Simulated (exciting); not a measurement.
System: TiNb.

The calculation's input:

```
<input>
  <title>TiNb</title>
  <structure speciespath="./" tshift="false">
    <crystal scale="1">
      <basevect>3.101048941998 -4.380471044935 0.000000000000</basevect>
      <basevect>3.101048941998 4.380471044935 0.000000000000</basevect>
      <basevect>0.000000000000 0.000000000000 8.779565473109</basevect>
    </crystal>
    <species speciesfile="Nb.xml" rmt="2.3">
      <atom coord="0.000000000000 0.000000000000 0.000000000000"/>
    </species>
    <species speciesfile="Ti.xml" rmt="2">
      <atom coord="0.500000000000 0.500000000000 0.500000000000"/>
    </species>
  </structure>
  <groundstate do="fromscratch" ngridk="10 10 6" rgkmax="9" gmaxvr="14" lmaxapw="10" lmaxmat="10" lmaxvr="8" xctype="GGA_PBE_SOL" stype="Fermi Dirac" swidth="0.00183747" nempty="18" ValenceRelativity="iora*" epsengy="1e-05" epspot="1e-05" maxscl="60" tforce="true" outputlevel="normal"/>
  <properties>
    <chargedensityplot>
      <plot3d>
        <box grid="15 15 24">
          <origin coord="0 0 0"/>
          <point coord="1 0 0"/>
          <point coord="0 1 0"/>
          <point coord="0 0 1"/>
        </box>
      </plot3d>
    </chargedensityplot>
    <elfplot>
      <plot3d>
        <box grid="15 15 24">
          <origin coord="0 0 0"/>
          <point coord="1 0 0"/>
          <point coord="0 1 0"/>
          <point coord="0 0 1"/>
        </box>
      </plot3d>
    </elfplot>
    <exccplot>
      <plot3d>
        <box grid="15 15 24">
          <origin coord="0 0 0"/>
          <point coord="1 0 0"/>
          <point coord="0 1 0"/>
          <point coord="0 0 1"/>
        </box>
      </plot3d>
    </exccplot>
  </properties>
</input>
```

Command:

```sh
OMP_NUM_THREADS=1 exciting_smp
```

Below, planes, directions and counts refer to the conventional cell (a = 3.28 Å, b = 4.64 Å, c = 4.65 Å, α = 90.00°, β = 90.00°, γ = 90.00°).

Space group Cmmm; a structure from a database of computed crystals, not necessarily the ambient phase.

Theory: exciting, Kohn-Sham DFT of a periodic cell, PBEsol, all-electron LAPW+lo, shipped species files.

> What can the converged electron density and electron localisation function tell about the bonding?

Ti–Nb (2.84 Å): ρ at the midpoint is about 0.24 e/Å³; the ELF is about 0.25 at the midpoint; no localised pair shows between them.

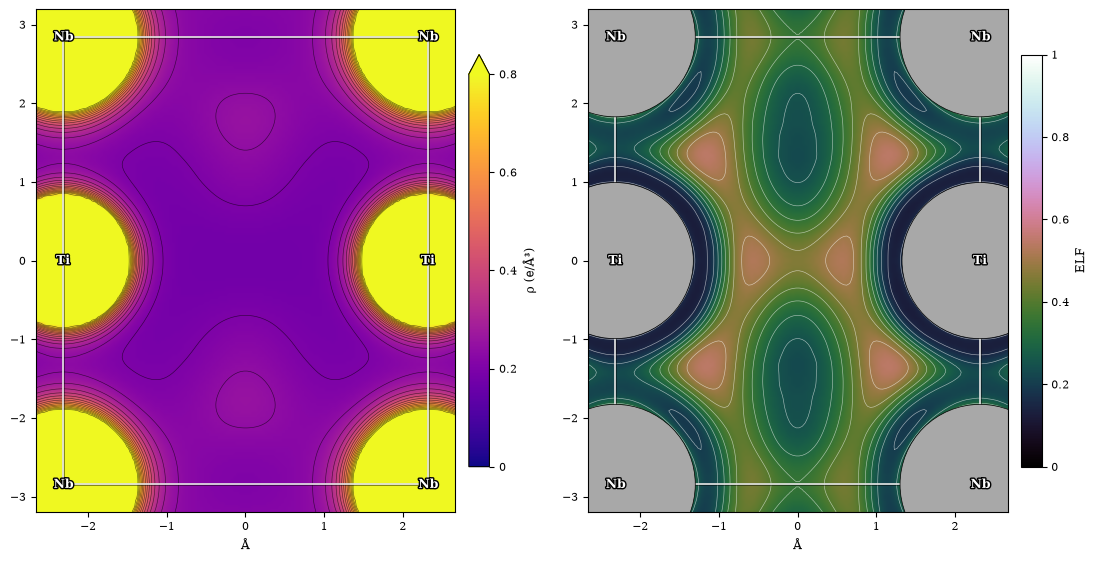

Computed electron density and electron localisation function on the (101̄) plane of the conventional cell, in this order. Grey discs cover the atomic cores in the ELF map. 

The calculation treats all electrons.

Run time: the PBEsol single point behind this (2 atoms in its input) needed 7.7 min on one thread of Arm Neoverse V2. The host was shared with other jobs, which can slow a run.
